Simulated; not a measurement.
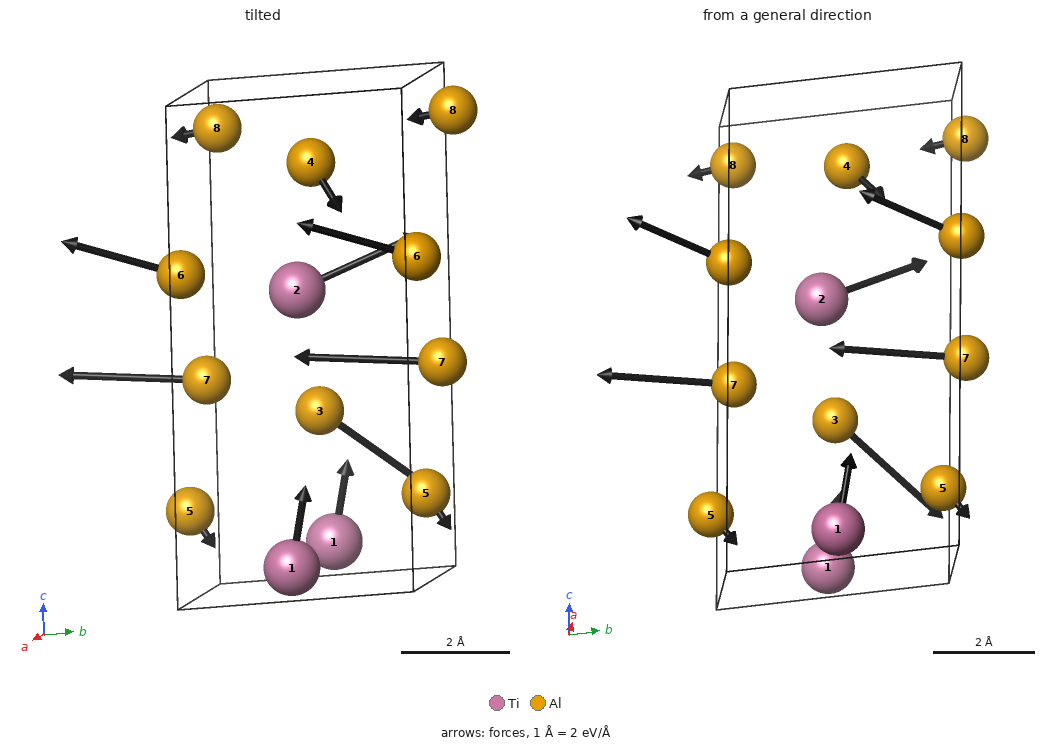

We look at a spheres-only model of the crystal slightly off an axis and from a general direction. The lines enclose the cell (the run's own, in a reduced setting); boundary atoms appear with their images. The arrows are the computed forces on the atoms.

System: TiAl3. Theory: DFT r2SCAN, scalar-relativistic, plane waves, PAW. Numerical settings: a 500 eV plane-wave basis, k-points about 0.18 Å⁻¹ apart, Gaussian smearing of 0.15 eV, no spin polarisation.

> Do the forces show a relaxed structure?

No. The atoms still feel forces of up to about 5.1 eV/Å, far above a usual threshold of 0.01 to 0.03 eV/Å.

Provenance: a structure listed in the Materials Project. The cell was then strained or its atoms displaced on purpose. The program was used for an electronic-structure calculation on it.

Run time: the r2SCAN single point behind this (8 atoms in its input) took 1.7 min (wall time) on 2 threads of Arm Neoverse V2, with a peak memory of 1.1 GiB. The host was shared, so the time is rough. The program was a development build.
